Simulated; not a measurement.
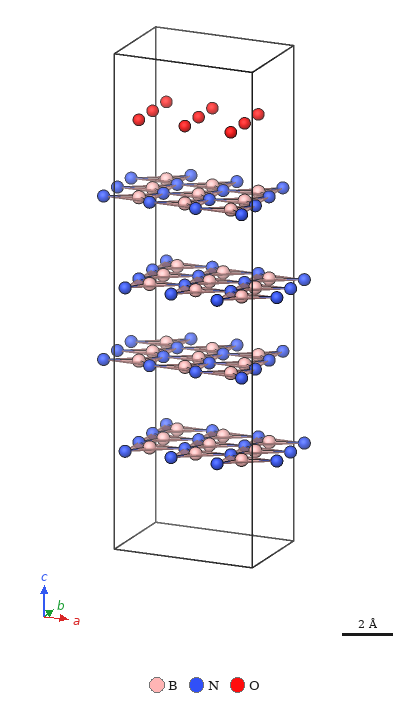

*The structure (polyhedral view of the 3 × 3 repeat of the cell, with the vacuum cut short, seen slightly off an axis; polyhedra are completed across the faces of the cell). An atom can appear more than once, as a periodic image.*

## B4N4O: single-point calculation (part 1 of 2)

B4N4O (slab, 9 atoms in the cell), computed with DFT PBE+D3(BJ), scalar-relativistic, plane waves, PAW, spin-polarised.

The structure derives from an entry of the Crystallography Open Database. It belongs to a series of runs on one base structure; here: O lifted by +0.30 A from its best place. Figures and captions count atoms from 1; the log counts them from 0 in places.

### The input
```yaml
crystal:
  lattice:
    - [2.5064381127, 0.0, 0.0]
    - [-1.2532190563, 2.1706390786, 0.0]
    - [0.0, 0.0, 28.925271178]
  atoms:
    - { symbol: B, position: [0.6666666667, 0.3333333333, 0.2938606849] }
    - { symbol: "N", position: [0.3333333333, 0.6666666667, 0.2938606849] }
    - { symbol: B, position: [0.3333333333, 0.6666666667, 0.4082389981] }
    - { symbol: "N", position: [0.6666666667, 0.3333333333, 0.4082389981] }
    - { symbol: B, position: [0.6666666667, 0.3333333333, 0.5226173113] }
    - { symbol: "N", position: [0.3333333333, 0.6666666667, 0.5226173113] }
    - { symbol: B, position: [0.3333333333, 0.6666666667, 0.6369956245] }
    - { symbol: "N", position: [0.6666666667, 0.3333333333, 0.6369956245] }
    - { symbol: O, position: [0.3333333333, 0.6666666667, 0.7452879188], spin: 2.0 }
basis:
  ecutwfc: 420
kpoints:
  mp_grid: { grid: [12, 12, 1] }
hamiltonian:
  xc: pbe
  dispersion: d3bj
scf:
  occupations: { method: gaussian, width: 0.05 }
output:
  forces: true
  stress: true
  eigenvalues: true
  populations: true
  write_density: true
  write_potential: true
  elf: true
  volumetric_format: npy
magnetization:
  spin_polarized: true
efield:
  axis: 3
  dipole_correction: true
  ramp_width: 0.04
```

Run on 2 threads of Arm Neoverse V1, 24 GiB of memory available, shared host.

Run as:
```bash
dft run input.yaml --threads 2 --pin off --max-ram 5120MiB --backend cpu --events-out ev --progress --plain --runs-dir out
```

### Output
```
Engine: dft, aarch64-unknown-linux-gnu
Pseudopotentials: kind: paw
Pseudopotential: B, paw, valence charge 3, recommended cutoff 420 eV (normal), B.paw
Pseudopotential: N, paw, valence charge 5, recommended cutoff 420 eV (normal), N.paw
Pseudopotential: O, paw, valence charge 6, recommended cutoff 420 eV (normal), O.paw
Functional definition: PBE
  parameter kappa = 0.804
  parameter beta = 0.06672455060314922
  exchange = pbe_x(kappa = kappa, mu = beta*pi^2/3)
  correlation = pbe_c(beta = beta)
Crystal: 9 atoms, lattice volume = 157.370 Å³
Basis set: ecut = 420 eV, 3091 PW (Γ), exchange–correlation on 36×36×400 points (8 copies of the dense FFT grid, shifted against one another)
Bands: 29, of which v1, the nominal top of the filled ones, is band 19 counted from 1 (18 counted from 0)
Symmetry: 6 space group operations
k-points: 19 of 144 (time reversal used)
Non-local potential: B, projectors of the file, l = 0: 2, l = 1: 2, l = 2: 1
Non-local potential: N, projectors of the file, l = 0: 2, l = 1: 2, l = 2: 1
Non-local potential: O, projectors of the file, l = 0: 2, l = 1: 2, l = 2: 1
PAW form: soft (Blöchl's): semilocal exchange-correlation on the pseudo side does not see the compensation charge
PAW one-centre angular grid: B, 110 points (default); XC on 64 Gauss nodes
PAW one-centre angular grid: N, 110 points (default); XC on 64 Gauss nodes
PAW one-centre angular grid: O, 110 points (default); XC on 64 Gauss nodes
Starting moments: Σ|m| = 2 μB on 1 of 9 sites
Initial wavefunctions: pseudopotential atomic-orbital guess
Functional: x = pbe(κ = 0.804, μ = 0.2195149727645171), c = pbe(β = 0.06672455060314922)
SCF iter   1: F=—  HF=-2740.061270 eV  |F-HF|=—  |Δ(HF+E_count)|=         —  Δρ=5.68e-2 (↑5.67e-2 ↓5.68e-2)  dr2=2.00e1  dr2_m=5.81e-2  M=2.000 μB ∫|m|=2.003 μB  β_m=1.00  ethr=3.10e-3  p=-0.000 e·Å  D=-1.38e-6 V/Å  ΔV_dip=0.00 eV  dr2_dipole=6.48e-4  V_vac-E_F(+/−)=7.90/7.90 eV  ⟨swp⟩=8.2  Hψ=6086  notcnv=0  defer=8
efield: sawtooth ramp at fractional position 0.9996 (placed from the atoms, in the widest stretch of the axis that holds none; the zero of the levels goes with the place), width 0.0400; the density the first Hamiltonian is built on has a dipole p = -0.000 e·Å; the dipole correction subtracts the counter field D = -1.38e-6 V/Å, which shifts the + side's vacuum level by +0.00 eV against the − side's; the planar-averaged density in the ramp window peaks in size at 2.6e-6 e/Å³
preconditioner: auto → Resta (q_TF=auto, 2.153 Å⁻¹)  ε∞=2.2  [insulator: Δε(μ)=0.132 eV  Ē_g=16.368 eV  σ=0.050 eV  W_gap=0.68  n_scr=18 (ndim 8)  ℏωp=18.2 eV  f_vac=0.435  D(μ)=0.47/eV (n_scr^D=6)  ε∞_Penn≈2.2  vacuum switching on, ρ_ref=1.9e-2 e/Å³]
spin=Collinear: Resta preconditioning applied to the charge; magnetization (m = ρ↑ − ρ↓) channel mixes plain (no charge-response kernel on spin).
SCF iter   2: F=—  HF=-2734.887204 eV  |F-HF|=—  |Δ(HF+E_count)|=    5.17e0  Δρ=2.85e-2 (↑2.85e-2 ↓2.85e-2)  dr2=5.04e0  dr2_m=2.85e-3  M=2.000 μB ∫|m|=2.005 μB  β_m=1.00  ethr=3.10e-3  p=-0.002 e·Å  D=-1.76e-3 V/Å  ΔV_dip=0.05 eV  dr2_dipole=1.64e-4  V_vac-E_F(+/−)=7.76/7.71 eV  ⟨swp⟩=2.9  Hψ=2445  notcnv=0  defer=180  κ⁻¹=1.0e0(r=1)
SCF iter   3: F=—  HF=-2733.419250 eV  |F-HF|=—  |Δ(HF+E_count)|=    1.47e0  Δρ=1.96e-2 (↑1.52e-2 ↓1.96e-2)  dr2=4.52e0  dr2_m=5.12e-2  M=1.747 μB ∫|m|=1.763 μB  β_m=0.30  ethr=3.10e-3  p=-0.004 e·Å  D=-4.82e-3 V/Å  ΔV_dip=0.14 eV  dr2_dipole=2.42e0  V_vac-E_F(+/−)=7.33/7.19 eV  ⟨swp⟩=2.9  Hψ=2452  notcnv=0  defer=160  κ⁻¹=2.3e-1(r=2)
SCF iter   4: F=—  HF=-2733.373975 eV  |F-HF|=—  |Δ(HF+E_count)|=   4.53e-2  Δρ=1.37e-2 (↑1.36e-2 ↓1.37e-2)  dr2=7.78e-1  dr2_m=7.01e-3  M=1.997 μB ∫|m|=2.002 μB  β_m=1.00  ethr=3.10e-3  p=-0.043 e·Å  D=-4.99e-2 V/Å  ΔV_dip=1.44 eV  dr2_dipole=1.41e-3  V_vac-E_F(+/−)=7.71/6.26 eV  ⟨swp⟩=2.0  Hψ=1483  notcnv=0  defer=167  κ⁻¹=6.6e-3(r=3)
SCF iter   5: F=—  HF=-2733.158542 eV  |F-HF|=—  |Δ(HF+E_count)|=   2.15e-1  Δρ=2.72e-3 (↑2.34e-3 ↓2.72e-3)  dr2=8.74e-2  dr2_m=2.45e-4  M=2.000 μB ∫|m|=2.009 μB  β_m=1.00  ethr=2.05e-3  p=-0.102 e·Å  D=-1.17e-1 V/Å  ΔV_dip=3.40 eV  dr2_dipole=3.11e-2  V_vac-E_F(+/−)=7.65/4.25 eV  ⟨swp⟩=3.8  Hψ=2347  notcnv=0  defer=159  κ⁻¹=5.7e-4(r=4)
SCF iter   6: F=—  HF=-2733.166167 eV  |F-HF|=—  |Δ(HF+E_count)|=   7.62e-3  Δρ=1.85e-3 (↑1.78e-3 ↓1.85e-3)  dr2=6.77e-2  dr2_m=7.77e-6  M=2.000 μB ∫|m|=2.008 μB  β_m=1.20  ethr=2.30e-4  p=-0.105 e·Å  D=-1.20e-1 V/Å  ΔV_dip=3.48 eV  dr2_dipole=3.12e-2  V_vac-E_F(+/−)=7.63/4.14 eV  ⟨swp⟩=2.1  Hψ=1263  notcnv=0  defer=159
Mixer restart at iter 6: flushing history
spin-set hold released at iteration 6 (site moments contracting): the magnetisation degrees of freedom join the quasi-Newton model from the next iteration; the mixer history was flushed
SCF iter   7: F=—  HF=-2733.157369 eV  |F-HF|=—  |Δ(HF+E_count)|=   8.80e-3  Δρ=2.16e-3 (↑1.27e-3 ↓2.16e-3)  dr2=3.10e-2  dr2_m=1.26e-3  M=1.972 μB ∫|m|=1.980 μB  β_m=1.20  ethr=1.78e-4  p=-0.072 e·Å  D=-8.23e-2 V/Å  ΔV_dip=2.38 eV  dr2_dipole=1.22e-6  V_vac-E_F(+/−)=7.51/5.13 eV  ⟨swp⟩=4.1  Hψ=1426  notcnv=0  defer=159  κ⁻¹=1.0e0(r=1)
density mixer auto → broyden: gapped, with many states about μ (density of states about μ 0.44 of a free-electron gas's, 18 screened modes)
SCF iter   8: F=—  HF=-2733.158192 eV  |F-HF|=—  |Δ(HF+E_count)|=   8.23e-4  Δρ=1.12e-3 (↑9.18e-4 ↓1.12e-3)  dr2=9.00e-3  dr2_m=3.16e-4  M=1.999 μB ∫|m|=2.007 μB  β_m=1.20  ethr=8.17e-5  p=-0.072 e·Å  D=-8.24e-2 V/Å  ΔV_dip=2.38 eV  dr2_dipole=3.41e-3  V_vac-E_F(+/−)=7.59/5.20 eV  ⟨swp⟩=2.5  Hψ=1552  notcnv=0  defer=149  κ⁻¹=3.0e-2(r=2)
SCF iter   9: F=—  HF=-2733.158698 eV  |F-HF|=—  |Δ(HF+E_count)|=   5.07e-4  Δρ=6.58e-4 (↑5.48e-4 ↓6.58e-4)  dr2=3.26e-3  dr2_m=1.38e-4  M=1.992 μB ∫|m|=2.003 μB  β_m=1.20  ethr=2.37e-5  p=-0.055 e·Å  D=-6.31e-2 V/Å  ΔV_dip=1.83 eV  dr2_dipole=2.10e-4  V_vac-E_F(+/−)=7.53/5.70 eV  ⟨swp⟩=3.8  Hψ=1645  notcnv=0  defer=149  κ⁻¹=5.1e-3(r=3)
SCF iter  10: F=—  HF=-2733.159194 eV  |F-HF|=—  |Δ(HF+E_count)|=   4.95e-4  Δρ=3.32e-4 (↑2.82e-4 ↓3.32e-4)  dr2=6.74e-4  dr2_m=1.64e-5  M=1.998 μB ∫|m|=2.010 μB  β_m=1.20  ethr=8.59e-6  p=-0.056 e·Å  D=-6.40e-2 V/Å  ΔV_dip=1.85 eV  dr2_dipole=5.40e-5  V_vac-E_F(+/−)=7.56/5.71 eV  ⟨swp⟩=1.3  Hψ=1393  notcnv=0  defer=146  κ⁻¹=1.3e-3(r=4)
SCF iter  11: F=—  HF=-2733.159461 eV  |F-HF|=—  |Δ(HF+E_count)|=   2.68e-4  Δρ=9.23e-5 (↑9.23e-5 ↓8.89e-5)  dr2=6.48e-5  dr2_m=1.09e-6  M=1.998 μB ∫|m|=2.010 μB  β_m=1.20  ethr=1.77e-6  p=-0.053 e·Å  D=-6.11e-2 V/Å  ΔV_dip=1.77 eV  dr2_dipole=1.04e-5  V_vac-E_F(+/−)=7.55/5.78 eV  ⟨swp⟩=2.8  Hψ=1577  notcnv=0  defer=146  κ⁻¹=2.0e-4(r=5)
SCF iter  12: F=—  HF=-2733.159476 eV  |F-HF|=—  |Δ(HF+E_count)|=   1.44e-5  Δρ=6.76e-5 (↑5.37e-5 ↓6.76e-5)  dr2=4.87e-5  dr2_m=8.56e-7  M=1.998 μB ∫|m|=2.010 μB  β_m=1.20  ethr=1.70e-7  p=-0.055 e·Å  D=-6.28e-2 V/Å  ΔV_dip=1.82 eV  dr2_dipole=1.65e-5  V_vac-E_F(+/−)=7.55/5.73 eV  ⟨swp⟩=2.1  Hψ=1325  notcnv=0  defer=146  κ⁻¹=5.6e-5(r=6)
SCF iter  13: F=—  HF=-2733.159485 eV  |F-HF|=—  |Δ(HF+E_count)|=   8.94e-6  Δρ=5.97e-5 (↑2.92e-5 ↓5.97e-5)  dr2=4.48e-5  dr2_m=1.06e-6  M=1.997 μB ∫|m|=2.009 μB  β_m=1.20  ethr=1.28e-7  p=-0.053 e·Å  D=-6.14e-2 V/Å  ΔV_dip=1.78 eV  dr2_dipole=2.16e-5  V_vac-E_F(+/−)=7.54/5.77 eV  ⟨swp⟩=2.3  Hψ=1318  notcnv=0  defer=146  κ⁻¹=1.8e-5(r=7)
SCF iter  14: F=—  HF=-2733.159482 eV  |F-HF|=—  |Δ(HF+E_count)|=   2.53e-6  Δρ=1.08e-5 (↑1.04e-5 ↓1.08e-5)  dr2=6.46e-7  dr2_m=4.15e-8  M=1.998 μB ∫|m|=2.010 μB  β_m=1.20  ethr=1.18e-7  p=-0.054 e·Å  D=-6.23e-2 V/Å  ΔV_dip=1.80 eV  dr2_dipole=9.71e-8  V_vac-E_F(+/−)=7.55/5.75 eV  ⟨swp⟩=1.4  Hψ=1014  notcnv=0  defer=147  κ⁻¹=2.9e-6(r=8)
SCF iter  15: F=—  HF=-2733.159483 eV  |F-HF|=—  |Δ(HF+E_count)|=   4.70e-7  Δρ=5.61e-6 (↑4.75e-6 ↓5.61e-6)  dr2=1.56e-7  dr2_m=4.43e-9  M=1.998 μB ∫|m|=2.010 μB  β_m=1.20  ethr=1.70e-9  p=-0.054 e·Å  D=-6.22e-2 V/Å  ΔV_dip=1.80 eV  dr2_dipole=1.74e-8  V_vac-E_F(+/−)=7.55/5.75 eV  ⟨swp⟩=2.6  Hψ=1690  notcnv=0  defer=147  κ⁻¹=2.0e-6(r=8)
iter 16 met the thresholds in force, and the SCF goes on: an eigenvalue changes by 0.99 meV, over its tolerance of 0.50 meV (output.eigenvalues, Limitations)
SCF iter  16: F=-2733.159483 eV  HF=-2733.159483 eV  |F-HF|=3.73e-8  |Δ(HF+E_count)|=   1.02e-7  Δρ=2.76e-6 (↑2.62e-6 ↓2.76e-6)  dr2=2.35e-8  dr2_m=3.71e-10  M=1.998 μB ∫|m|=2.010 μB  β_m=1.20  ethr=2.63e-10  p=-0.054 e·Å  D=-6.22e-2 V/Å  ΔV_dip=1.80 eV  dr2_dipole=1.26e-9  V_vac-E_F(+/−)=7.55/5.75 eV  ⟨swp⟩=20.4  Hψ=9673  notcnv=0  κ⁻¹=6.4e-7(r=8)
iter 17 met the thresholds in force, and the SCF goes on: an eigenvalue changes by 0.77 meV, over its tolerance of 0.50 meV (output.eigenvalues, Limitations)
SCF iter  17: F=-2733.159483 eV  HF=-2733.159483 eV  |F-HF|=7.85e-9  |Δ(HF+E_count)|=   3.52e-8  Δρ=1.32e-6 (↑1.26e-6 ↓1.32e-6)  dr2=6.57e-9  dr2_m=1.34e-10  M=1.998 μB ∫|m|=2.010 μB  β_m=1.00  ethr=6.19e-11  p=-0.054 e·Å  D=-6.22e-2 V/Å  ΔV_dip=1.80 eV  dr2_dipole=9.88e-10  V_vac-E_F(+/−)=7.55/5.75 eV  ⟨swp⟩=7.6  Hψ=6450  notcnv=0
Mixer restart at iter 17: flushing history
SCF iter  18: F=-2733.159482 eV  HF=-2733.159483 eV  |F-HF|=3.28e-7  |Δ(HF+E_count)|=   3.72e-8  Δρ=3.98e-6 (↑1.24e-6 ↓3.98e-6)  dr2=2.50e-7  dr2_m=3.97e-9  M=1.998 μB ∫|m|=2.010 μB  β_m=1.00  ethr=1.73e-11  p=-0.054 e·Å  D=-6.22e-2 V/Å  ΔV_dip=1.80 eV  dr2_dipole=8.64e-8  V_vac-E_F(+/−)=7.55/5.75 eV  ⟨swp⟩=2.0  Hψ=1628  notcnv=0  κ⁻¹=1.0e0(r=1)
SCF iter  19: F=-2733.159483 eV  HF=-2733.159483 eV  |F-HF|=2.28e-8  |Δ(HF+E_count)|=   2.36e-8  Δρ=1.23e-6 (↑4.74e-7 ↓1.23e-6)  dr2=2.17e-8  dr2_m=3.22e-10  M=1.998 μB ∫|m|=2.010 μB  ethr=1.73e-11  p=-0.054 e·Å  D=-6.22e-2 V/Å  ΔV_dip=1.80 eV  dr2_dipole=1.93e-9  V_vac-E_F(+/−)=7.55/5.75 eV  ⟨swp⟩=7.5  Hψ=6361  notcnv=0
SCF 1 converged in 19 iterations: F = -2733.159483 eV  dr2 = 2.17e-8
  greatest PAW one-centre occupation: 0.899 electrons in one spin orbital (limit 2), on the O atom at site 8 (counted from 0), in its partial waves of l = 0
```

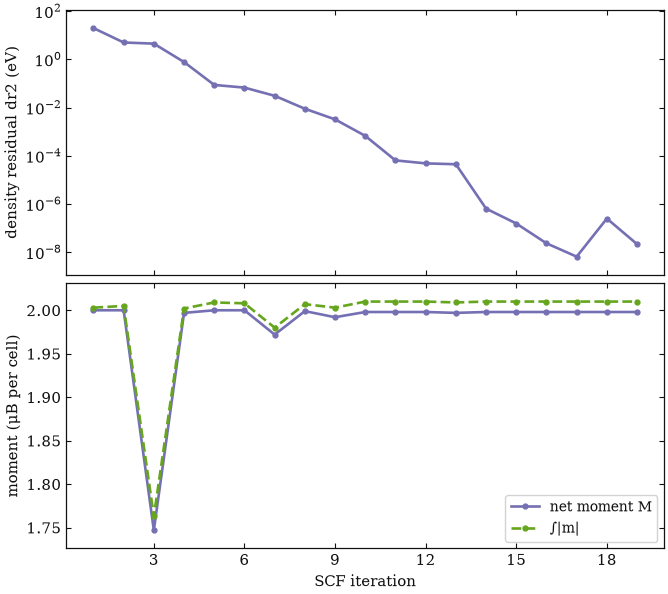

*Convergence of the self-consistent field: density residual dr2 and magnetic moment against the SCF iteration.*

The residual comes down, with one marked jump up, by a factor of about 40, at step 18. The net moment starts and ends at 2.0 μB per cell.

Run time: the PBE+D3(BJ) single point behind this (9 atoms in its input) took 23 s of wall time on 2 threads of Arm Neoverse V1. The machine was shared, and the program was a development build.
